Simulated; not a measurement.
Geometry relaxation of PaAs2 (part 2 of 2)

The same run, continued: PaAs2 (P4/nmm, 6 atoms in the cell); DFT with PBE, PAW plane waves, no spin polarisation; cutoff 420 eV, 9×9×4 k-mesh, Fermi–Dirac smearing. The structure derives from an entry of the Crystallography Open Database.

Geometry of the input (Å; fractional positions):
```
3.9737  0.0000  0.0000
0.0000  3.9737  0.0000
0.0000  0.0000  8.1387
As 0.0000  0.5000  0.3300
As 0.5000  0.0000  0.6700
As 0.0000  0.0000  0.0000
As 0.5000  0.5000  0.0000
Pa 0.0000  0.5000  0.7350
Pa 0.5000  0.0000  0.2650
```

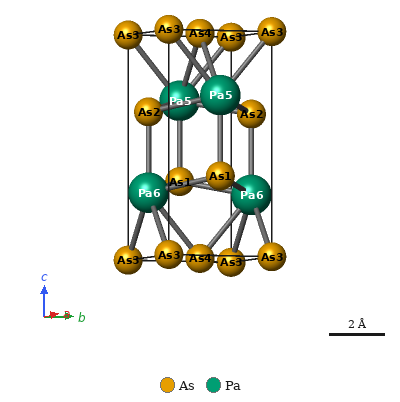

Fig. 1: The geometry at step 2 of the log (ball-and-stick view of the cell of the calculation, seen at an oblique angle; atoms are numbered from 1 in the order of the input).

Log, continued:
```
SCF iter   1: F=—  HF=-46725.869880 eV  |F-HF|=—  |Δ(HF+E_count)|=         —  Δρ=9.75e-4  dr2=2.61e-3  ethr=3.08e-6  ⟨swp⟩=2.5  Hψ=11051  notcnv=0
preconditioner: auto → Kerker (q_TF=auto, 2.541 Å⁻¹)  [metal: Δε(μ)=0.021 eV  Ē_g=10.209 eV  σ=0.100 eV  W_gap=0.05  n_scr=38 (ndim 8)  ℏωp=21.0 eV  f_vac=0.000  D(μ)=4.35/eV (n_scr^D=38)]
SCF iter   2: F=—  HF=-46725.869566 eV  |F-HF|=—  |Δ(HF+E_count)|=   3.13e-4  Δρ=5.98e-4  dr2=1.24e-3  ethr=3.03e-6  ⟨swp⟩=1.0  Hψ=2745  notcnv=0
SCF iter   3: F=—  HF=-46725.869336 eV  |F-HF|=—  |Δ(HF+E_count)|=   2.30e-4  Δρ=1.04e-4  dr2=4.42e-5  ethr=1.45e-6  ⟨swp⟩=2.0  Hψ=3605  notcnv=0
SCF iter   4: F=—  HF=-46725.869330 eV  |F-HF|=—  |Δ(HF+E_count)|=   6.00e-6  Δρ=3.94e-5  dr2=6.83e-6  ethr=5.14e-8  ⟨swp⟩=2.0  Hψ=4577  notcnv=0
SCF iter   5: F=—  HF=-46725.869328 eV  |F-HF|=—  |Δ(HF+E_count)|=   2.03e-6  Δρ=1.85e-5  dr2=2.22e-6  ethr=7.94e-9  ⟨swp⟩=2.0  Hψ=4472  notcnv=0
SCF iter   6: F=-46725.869328 eV  HF=-46725.869328 eV  |F-HF|=9.38e-8  |Δ(HF+E_count)|=   2.88e-7  Δρ=1.00e-5  dr2=2.31e-7  ethr=6.98e-10  ⟨swp⟩=7.2  Hψ=18769  notcnv=0
SCF 4 converged in 6 iterations: F = -46725.869328 eV  dr2 = 2.31e-7
relax step   4: F+E_penalty+E_count = -46725.86932783 eV  Δ(F+E_penalty+E_count) = -2.708e-3 eV  max|allowed force component| = 4.334e-2 eV/Å  Δτ_max = 0.0179 Å  P = -0.116 GPa  Ω = 131.924 Å³  energy of the carried Pulay correction = -7.047e-4 eV  (6 SCF iters, dr2 threshold 6.00e-7 eV, accepted)
Crystal: 6 atoms, lattice volume = 131.731 Å³
iter 1 solved again at ethr=2.52e-6 eV; its pass at ethr=3.10e-3 eV (dr2=2.16e-3 eV) is discarded
SCF iter   1: F=—  HF=-46725.870100 eV  |F-HF|=—  |Δ(HF+E_count)|=         —  Δρ=5.42e-4  dr2=2.17e-3  ethr=2.52e-6  ⟨swp⟩=2.0  Hψ=9704  notcnv=0
preconditioner: auto → Kerker (q_TF=auto, 2.541 Å⁻¹)  [metal: Δε(μ)=0.025 eV  Ē_g=10.229 eV  σ=0.100 eV  W_gap=0.06  n_scr=38 (ndim 8)  ℏωp=21.0 eV  f_vac=0.000  D(μ)=4.36/eV (n_scr^D=38)]
SCF iter   2: F=—  HF=-46725.869946 eV  |F-HF|=—  |Δ(HF+E_count)|=   1.54e-4  Δρ=3.32e-4  dr2=1.02e-3  ethr=2.52e-6  ⟨swp⟩=1.0  Hψ=2745  notcnv=0
SCF iter   3: F=—  HF=-46725.869809 eV  |F-HF|=—  |Δ(HF+E_count)|=   1.37e-4  Δρ=7.86e-5  dr2=3.20e-5  ethr=1.19e-6  ⟨swp⟩=2.0  Hψ=3115  notcnv=0
SCF iter   4: F=—  HF=-46725.869804 eV  |F-HF|=—  |Δ(HF+E_count)|=   5.45e-6  Δρ=4.67e-5  dr2=6.56e-6  ethr=3.72e-8  ⟨swp⟩=2.0  Hψ=4521  notcnv=0
SCF iter   5: F=—  HF=-46725.869802 eV  |F-HF|=—  |Δ(HF+E_count)|=   1.66e-6  Δρ=1.40e-5  dr2=7.88e-7  ethr=7.63e-9  ⟨swp⟩=2.2  Hψ=4326  notcnv=0
SCF iter   6: F=-46725.869802 eV  HF=-46725.869802 eV  |F-HF|=1.47e-8  |Δ(HF+E_count)|=   2.89e-8  Δρ=5.53e-6  dr2=4.74e-8  ethr=2.24e-10  ⟨swp⟩=9.8  Hψ=18730  notcnv=0
SCF 5 converged in 6 iterations: F = -46725.869802 eV  dr2 = 4.74e-8
relax step   5: F+E_penalty+E_count = -46725.86980209 eV  Δ(F+E_penalty+E_count) = -4.743e-4 eV  max|allowed force component| = 8.419e-4 eV/Å  Δτ_max = 0.0049 Å  P = +0.008 GPa  Ω = 131.731 Å³  energy of the carried Pulay correction = -6.653e-4 eV  (6 SCF iters, dr2 threshold 1.93e-7 eV, accepted)
Initial wavefunctions: pseudopotential atomic-orbital guess (no wavefunctions were taken with the density)
iter 1 solved again at ethr=7.49e-8 eV; its pass at ethr=3.10e-3 eV (dr2=6.44e-5 eV) is discarded
SCF iter   1: F=—  HF=-46725.870448 eV  |F-HF|=—  |Δ(HF+E_count)|=         —  Δρ=2.65e-5  dr2=1.49e-7  ethr=7.49e-8  ⟨swp⟩=3.3  Hψ=17210  notcnv=0
preconditioner: auto → Kerker (q_TF=auto, 2.541 Å⁻¹)  [metal: Δε(μ)=0.020 eV  Ē_g=10.231 eV  σ=0.100 eV  W_gap=0.05  n_scr=38 (ndim 8)  ℏωp=21.0 eV  f_vac=0.000  D(μ)=4.33/eV (n_scr^D=38)]
SCF iter   2: F=—  HF=-46725.870449 eV  |F-HF|=—  |Δ(HF+E_count)|=   9.34e-7  Δρ=1.54e-5  dr2=8.02e-8  ethr=1.74e-10  ⟨swp⟩=2.2  Hψ=4819  notcnv=0
SCF iter   3: F=—  HF=-46725.870449 eV  |F-HF|=—  |Δ(HF+E_count)|=   5.09e-7  Δρ=5.28e-6  dr2=2.19e-8  ethr=9.32e-11  ⟨swp⟩=2.0  Hψ=3322  notcnv=0
SCF iter   4: F=—  HF=-46725.870449 eV  |F-HF|=—  |Δ(HF+E_count)|=   3.38e-8  Δρ=1.21e-6  dr2=4.80e-9  ethr=2.55e-11  ⟨swp⟩=2.8  Hψ=4720  notcnv=0
SCF iter   5: F=—  HF=-46725.870449 eV  |F-HF|=—  |Δ(HF+E_count)|=  5.82e-10  Δρ=3.63e-7  dr2=6.76e-10  ethr=5.58e-12  ⟨swp⟩=2.2  Hψ=4504  notcnv=0
SCF iter   6: F=-46725.870449 eV  HF=-46725.870449 eV  |F-HF|=5.82e-11  |Δ(HF+E_count)|=  5.82e-11  Δρ=9.05e-8  dr2=3.96e-11  ethr=1.00e-12  ⟨swp⟩=5.0  Hψ=12804  notcnv=0
SCF 6 converged in 6 iterations: F = -46725.870449 eV  dr2 = 3.96e-11
relax step   6: F+E_penalty+E_count = -46725.87044912 eV  Δ(F+E_penalty+E_count) = -6.470e-4 eV  max|allowed force component| = 8.251e-4 eV/Å  Δτ_max = 0.0000 Å  P = +0.007 GPa  Ω = 131.731 Å³  stress off target by 3.56e-2 GPa  SCF on the basis re-selected at this cell (its energy is not comparable with the rows above)  (6 SCF iters)
basis re-selected at this cell: Δ(F+E_penalty+E_count) = -6.470e-4 eV, ΔP = -0.001 GPa vs the last step (what re-selecting the basis moved, of the pressure what is left beyond the Pulay correction that the steps carried, after the strain that the cell walked since its last selection, with what the two solves' SCF thresholds leave and, on support functions, any second-order correction that the steps lacked; it is no measure of the basis error at this ecutwfc). This SCF's stress stands 3.56e-2 GPa from its target on what of the cell is left free (relax.cell.stress_tol is 5.00e-2 GPa) and its largest allowed force component is 8.25e-4 eV/Å (relax.f_tol is 1.00e-2 eV/Å): within both
SCF converged after 6 iterations
Free energy (F): -46725.870449 eV
Harris-Foulkes:  -46725.870449 eV  (|F-HF|=5.82e-11)
Internal energy: -46725.712561 eV  (E = F + TS)
E sigma→0 (E₀):  -46725.791505 eV
Entropy (-TS):   -0.157888 eV (-26.315 meV/atom)
Fermi energy:    14.652731 eV
--- Per-component energies (eV) ---
  E_band       = -686.772274
  E_kinetic    = 910.686689
  E_local      = -7120.554160  (includes V_loc(G=0)·N_el)
  E_nonlocal   = -2301.130847
  E_hartree    = 3888.486294
  E_xc         = -789.495688
  E_vxc        = -676.867951  (∫ρ·V_xc dr)
  E_paw        = -32262.718150  (= ΣΔE_a)
  E_vpaw       = 724.121244  (= ΣTr[D̂ρ^β])
  E_aug_tail   = 0.000036  (compensation charges beyond the density's cutoff)
  E_ewald      = -9050.986734
  E_smearing   = -0.157888  (= −TS)
  E_closure    = 0.000000  (closes the sum)
  Σ components = -46725.870449   (vs F -46725.870449, Δ=0.00e0)
--- Forces (eV/Å), atoms counted from 1 ---
  atom   1  As     0.00000000     0.00000000     0.00082515
  atom   2  As     0.00000000     0.00000000    -0.00082515
  atom   3  As     0.00000000     0.00000000    -0.00000000
  atom   4  As     0.00000000     0.00000000     0.00000000
  atom   5  Pa     0.00000000     0.00000000     0.00025384
  atom   6  Pa     0.00000000     0.00000000    -0.00025384
  max |Σ_I F_I| component: 0.00e0 eV/Å
--- Stress (GPa, compression-positive) ---
        0.028604       0.000000       0.000000
        0.000000       0.028604       0.000000
        0.000000       0.000000      -0.035564
  P = ⅓ Tr σ = 0.0072 GPa (0.072 kbar)
--- Band table (eV; the first three rows and the last of 45) ---
  k-point 0: bands = ["-27.5075", "-27.5023", "-21.1138", "-21.0887", "-21.0519", "-21.0230", "-20.9867", "-20.9867", "-20.9693", "-20.9693", "-20.9586", "-20.9259", "-20.3193", "-20.3190", "-20.3063", "-20.3063", "-20.3050", "-20.3038", "-20.3038", "-20.3030", "-20.2864", "-20.2853", "-4.4814", "-4.0708", "-3.9614", "-3.9614", "-3.9075", "-3.9075", "1.5035", "3.9823", "4.0569", "6.6488", "10.2640", "10.7695", "10.7695", "11.1783", "12.1893", "12.7368", "12.7368", "13.4596", "13.4596", "13.6489", "14.7676", "14.9837", "15.1539", "15.2359", "15.2359", "15.3066", "15.3878", "15.3878", "15.4933", "15.6415", "16.3953", "16.3953", "16.6160", "16.8140", "16.8140", "16.9796", "17.3109", "17.4270", "17.4861"]
  k-point 1: bands = ["-27.5072", "-27.5026", "-21.1138", "-21.0887", "-21.0519", "-21.0230", "-20.9867", "-20.9867", "-20.9693", "-20.9693", "-20.9586", "-20.9259", "-20.3193", "-20.3190", "-20.3062", "-20.3062", "-20.3050", "-20.3038", "-20.3038", "-20.3030", "-20.2864", "-20.2853", "-4.4288", "-4.1364", "-3.9565", "-3.9565", "-3.9125", "-3.9125", "1.6489", "3.6093", "4.2118", "6.6496", "10.4043", "10.7890", "10.7890", "11.4767", "12.1100", "12.6787", "12.6787", "13.5001", "13.5001", "13.8976", "14.2278", "14.8281", "15.1630", "15.1877", "15.1877", "15.3187", "15.4610", "15.4610", "15.4747", "15.6478", "16.0651", "16.0651", "16.3882", "17.0381", "17.2064", "17.2064", "17.3687", "17.5641", "17.5641"]
  k-point 2: bands = ["-27.5069", "-27.5030", "-21.1138", "-21.0887", "-21.0519", "-21.0230", "-20.9867", "-20.9867", "-20.9693", "-20.9693", "-20.9586", "-20.9259", "-20.3193", "-20.3190", "-20.3062", "-20.3062", "-20.3050", "-20.3038", "-20.3038", "-20.3030", "-20.2864", "-20.2852", "-4.3190", "-4.2591", "-3.9501", "-3.9501", "-3.9190", "-3.9190", "1.8305", "3.3151", "4.2568", "6.6504", "10.4469", "10.8093", "10.8093", "12.0424", "12.2707", "12.6233", "12.6233", "13.1970", "13.5382", "13.5382", "14.3517", "14.4557", "15.1516", "15.1516", "15.2052", "15.3342", "15.4529", "15.5571", "15.5571", "15.6533", "15.8382", "15.8382", "16.2852", "17.1335", "17.2735", "17.3477", "17.3477", "17.8064", "17.8064"]
  k-point 44: bands = ["-27.4784", "-27.4782", "-21.0754", "-21.0727", "-21.0691", "-21.0680", "-20.9882", "-20.9877", "-20.9682", "-20.9677", "-20.9376", "-20.9366", "-20.3192", "-20.3192", "-20.3070", "-20.3068", "-20.3041", "-20.3038", "-20.3017", "-20.3014", "-20.2836", "-20.2836", "-4.3784", "-4.3685", "-4.3530", "-4.3392", "-4.0847", "-4.0800", "4.0422", "4.1224", "4.1439", "4.2251", "8.7269", "8.9655", "11.0825", "11.0930", "12.2900", "12.4724", "13.1396", "13.2134", "13.4341", "13.6115", "15.0042", "15.0071", "15.2786", "15.3069", "15.3468", "15.3471", "15.3488", "15.4039", "15.4746", "15.5057", "15.8770", "15.8970", "16.0048", "16.0224", "18.1354", "18.4747", "18.5516", "18.7649", "18.9203"]
--- Relaxed structure (5 steps of the walk, 5 accepted, 1 SCFs on fresh bases) ---
  F+E_penalty+E_count = -46725.87044912 eV   max|allowed force component| = 8.251e-4 eV/Å   (the final SCF, on the basis selected at the relaxed cell)
  cell:  # Å, volume = 131.7310 Å³
    - [4.015319751969998, 1.4999543014850131e-33, 0.0]
    - [1.4999543014850131e-33, 4.015319751969998, 0.0]
    - [0.0, 0.0, 8.17048255188853]
  atoms:
    - { symbol: As, position: [1.1359439764062682e-36, 0.5, 0.3590712618916165] }
    - { symbol: As, position: [0.5, 2.863525440524114e-36, 0.6409287381083835] }
    - { symbol: As, position: [9.844847795520882e-36, -1.1832749754231827e-37, -7.282482120855237e-19] }
    - { symbol: As, position: [0.5, 0.5, -7.282482120855241e-19] }
    - { symbol: Pa, position: [-1.154876376013025e-35, 0.5, 0.7194694190154169] }
    - { symbol: Pa, position: [0.5, 1.3489334719824515e-36, 0.280530580984583] }
--- Löwdin populations: 6 sites ---
  site symbol       q [e]
     0     As     14.8914
     1     As     14.8914
     2     As     14.8320
     3     As     14.8320
     4     Pa     13.2045
     5     Pa     13.2045
  spilling = 0.001675 (of n_electrons = 86.000000)
--- Bader charges: 6 sites ---
  site symbol  charge [e]  shift [e]
     0     As     -1.1298     0.0000
     1     As     -1.1298     0.0000
     2     As     -0.5560     0.0000
     3     As     -0.5560     0.0000
     4     Pa      1.6858     0.0000
     5     Pa      1.6857     0.0000
  estimated error of the sums over rays = 5.5e-4 e
```

Trajectory as extended XYZ (Å, eV, eV/Å), 6 frames, from step=1 to step=6:
```
6
Lattice="3.9737 0.0000 0.0000 0.0000 3.9737 0.0000 0.0000 0.0000 8.1387" Properties=species:S:1:pos:R:3:forces:R:3 step=1 energy=-46725.33723 pressure_GPa=5.50
As    0.0000    1.9868    2.6858    0.0000   0.0000   1.2171
As    1.9868    0.0000    5.4529    0.0000   0.0000  -1.2171
As    0.0000    0.0000    0.0000    0.0000   0.0000   0.0000
As    1.9868    1.9868    0.0000    0.0000   0.0000   0.0000
Pa    0.0000    1.9868    5.9819    0.0000   0.0000  -1.2415
Pa    1.9868    0.0000    2.1567    0.0000   0.0000   1.2415
6
Lattice="4.0472 0.0000 0.0000 0.0000 4.0472 0.0000 0.0000 0.0000 8.2453" Properties=species:S:1:pos:R:3:forces:R:3 step=2 energy=-46725.80251 pressure_GPa=-2.63
As    0.0000    2.0236    2.9185    0.0000   0.0000   0.2287
As    2.0236    0.0000    5.3268    0.0000   0.0000  -0.2287
As    0.0000    0.0000    0.0000    0.0000   0.0000   0.0000
As    2.0236    2.0236    0.0000    0.0000   0.0000   0.0000
Pa    0.0000    2.0236    5.8772    0.0000   0.0000   0.4984
Pa    2.0236    0.0000    2.3681    0.0000   0.0000  -0.4984
6
Lattice="4.0188 0.0000 0.0000 0.0000 4.0188 0.0000 0.0000 0.0000 8.1988" Properties=species:S:1:pos:R:3:forces:R:3 step=3 energy=-46725.86662 pressure_GPa=-0.51
As    0.0000    2.0094    2.9617    0.0000   0.0000  -0.1026
As    2.0094    0.0000    5.2372    0.0000   0.0000   0.1026
As    0.0000    0.0000    0.0000    0.0000   0.0000   0.0000
As    2.0094    2.0094    0.0000    0.0000   0.0000   0.0000
Pa    0.0000    2.0094    5.8970    0.0000   0.0000   0.0475
Pa    2.0094    0.0000    2.3019    0.0000   0.0000  -0.0475
6
Lattice="4.0149 0.0000 0.0000 0.0000 4.0149 0.0000 0.0000 0.0000 8.1841" Properties=species:S:1:pos:R:3:forces:R:3 step=4 energy=-46725.86933 pressure_GPa=-0.12
As    0.0000    2.0075    2.9383    0.0000   0.0000   0.0162
As    2.0075    0.0000    5.2458    0.0000   0.0000  -0.0162
As    0.0000    0.0000    0.0000    0.0000   0.0000   0.0000
As    2.0075    2.0075    0.0000    0.0000   0.0000   0.0000
Pa    0.0000    2.0075    5.8931    0.0000   0.0000  -0.0433
Pa    2.0075    0.0000    2.2910    0.0000   0.0000   0.0433
6
Lattice="4.0153 0.0000 0.0000 0.0000 4.0153 0.0000 0.0000 0.0000 8.1705" Properties=species:S:1:pos:R:3:forces:R:3 step=5 energy=-46725.86980 pressure_GPa=0.01
As    0.0000    2.0077    2.9338    0.0000   0.0000   0.0008
As    2.0077    0.0000    5.2367    0.0000   0.0000  -0.0008
As    0.0000    0.0000    0.0000    0.0000   0.0000   0.0000
As    2.0077    2.0077    0.0000    0.0000   0.0000   0.0000
Pa    0.0000    2.0077    5.8784    0.0000   0.0000   0.0001
Pa    2.0077    0.0000    2.2921    0.0000   0.0000  -0.0001
6
Lattice="4.0153 0.0000 0.0000 0.0000 4.0153 0.0000 0.0000 0.0000 8.1705" Properties=species:S:1:pos:R:3:forces:R:3 step=6 energy=-46725.87045 pressure_GPa=0.01
As    0.0000    2.0077    2.9338    0.0000   0.0000   0.0008
As    2.0077    0.0000    5.2367    0.0000   0.0000  -0.0008
As    0.0000    0.0000    0.0000    0.0000   0.0000   0.0000
As    2.0077    2.0077    0.0000    0.0000   0.0000   0.0000
Pa    0.0000    2.0077    5.8784    0.0000   0.0000   0.0003
Pa    2.0077    0.0000    2.2921    0.0000   0.0000  -0.0003
```

Results in brief:

| quantity | value |
| --- | --- |
| outcome | converged |
| space group (tolerance 0.01 Å) | P4/nmm (129) |
| electrons treated | 86 |
| free energy | −46725.8704 eV |
| Fermi energy | 14.653 eV |
| pressure | 0.01 GPa |
| final volume | 131.73 Å³ |
| electronic character | metal |
| largest force (length of the vector) at the end | 0.001 eV/Å |
| final cell | a = 4.015 Å, b = 4.015 Å, c = 8.170 Å, α = 90.00°, β = 90.00°, γ = 90.00° |
| hardware | 2 threads of Intel Xeon @ 2.50GHz (Skylake/Cascade Lake), 128 GiB of memory available, shared host |
| wall time | 2.1 min (CPU time 4 min) |
| peak memory | 0.7 GiB |

Remarks:

Spin–orbit coupling is left out, which matters for Pa.
